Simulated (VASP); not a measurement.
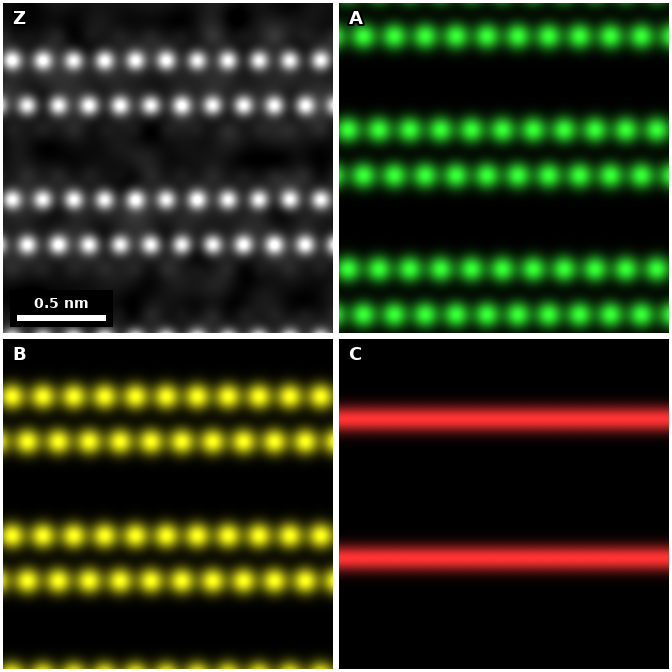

BiClO (P4/nmm, No. 129) along [210]. Panel Z: Simulation: incoherent imaging, intensity Z^1.8 per atom, probe width 0.91 Å, thin sample. The probe carries 25 % of its weight in a tail 2.5 times as wide. The speckle of an amorphous layer was added. The other panels are simulated element maps (the number of atoms of one element along the beam, blurred by 1.2 Å; each on its own scale, no channelling). Structure used: the geometry relaxed with VASP 6.6.1, VASP Kohn-Sham DFT of a periodic cell, PBE, VASP PAW PBE potentials, materialsproject.

```cif
data_structure
_symmetry_space_group_name_H-M 'P4/nmm:1'
_symmetry_Int_Tables_number 129
_cell_length_a 3.9164
_cell_length_b 3.9164
_cell_length_c 7.8996
_cell_angle_alpha 90.000
_cell_angle_beta 90.000
_cell_angle_gamma 90.000
_cell_volume 121.16
loop_
_atom_site_label
_atom_site_type_symbol
_atom_site_symmetry_multiplicity
_atom_site_Wyckoff_symbol
_atom_site_fract_x
_atom_site_fract_y
_atom_site_fract_z
_atom_site_occupancy
Bi1 Bi 2 c 0.00000 0.50000 0.66186 1
Cl1 Cl 2 c 0.50000 0.00000 0.83620 1
O1 O 2 b 0.50000 0.50000 0.50000 1
```

Q: Which element does each lettered map show?

A: Cl, B: Bi, C: O. The projected cell (1.75 × 7.90 Å, 90°) holds 6 columns: 2 of Bi, 2 of Cl and 2 of O. No column is shared by two of the mapped elements.

Timing: the PBE cell relaxation behind this (6 atoms in its input) took 11 min on one MPI rank of Intel Xeon 6975P-C (Granite Rapids). Command: `mpirun -np 1 vasp_std > vasp.out`. The host was shared with other jobs, which can slow a run.
